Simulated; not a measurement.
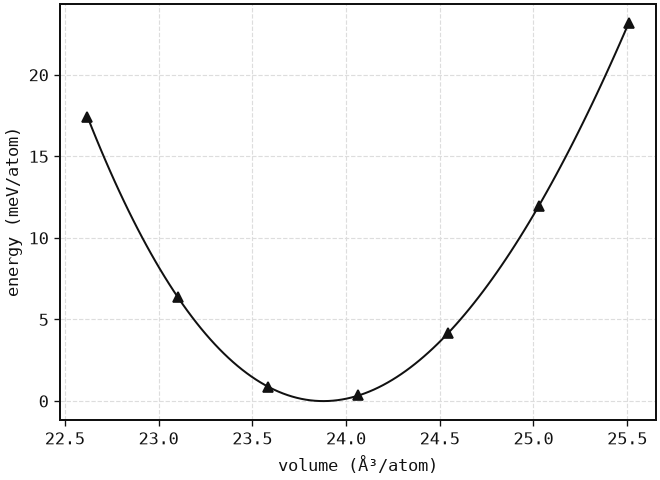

The plot gives the computed energy against volume.

How it was computed, with an electronic-structure code: all-electron LAPW DFT, no spin polarisation; energies at scaled volumes of the given cell, shape and fractions fixed, counted from the fit's minimum, third-order Birch-Murnaghan fit. Level: PBEsol.

Question: For which of these solids was it computed?
A. TlBiTe₂, R-3m (No. 166)
B. SnSe₂, P-3m1 (No. 164)
C. SnS₂, P6_3mc (No. 186)

Answer: C, SnS₂: energy from 0.34 meV/atom to 23.18 meV/atom, V0 23.88 Å³/atom, B0 75.9 GPa. The others give: TlBiTe₂, energy from 0.02 meV/atom to 42.91 meV/atom, V0 32.77 Å³/atom, B0 45.5 GPa; SnSe₂, energy from 0.07 meV/atom to 55.87 meV/atom, V0 26.66 Å³/atom, B0 64.8 GPa.

For SnS₂, limits of the calculation: shape and atomic fractions are frozen while scaling, which makes layered, chain and framework solids too stiff.

For SnSe₂, limits of the calculation: shape and atomic fractions are frozen while scaling, which makes layered, chain and framework solids too stiff.

For TlBiTe₂, limits of the calculation: spin-orbit coupling left out, heavy elements; shape and atomic fractions are frozen while scaling, which makes layered, chain and framework solids too stiff.

Cost: 3 timed runs behind this (PBEsol equation of state; inputs of 3 to 6 atoms) took 50 s to 4.2 min of wall time each, on 2 to 4 threads of Arm Neoverse V1 or Intel Xeon 6975P-C (Granite Rapids). The hosts were shared, and the program was a development build.
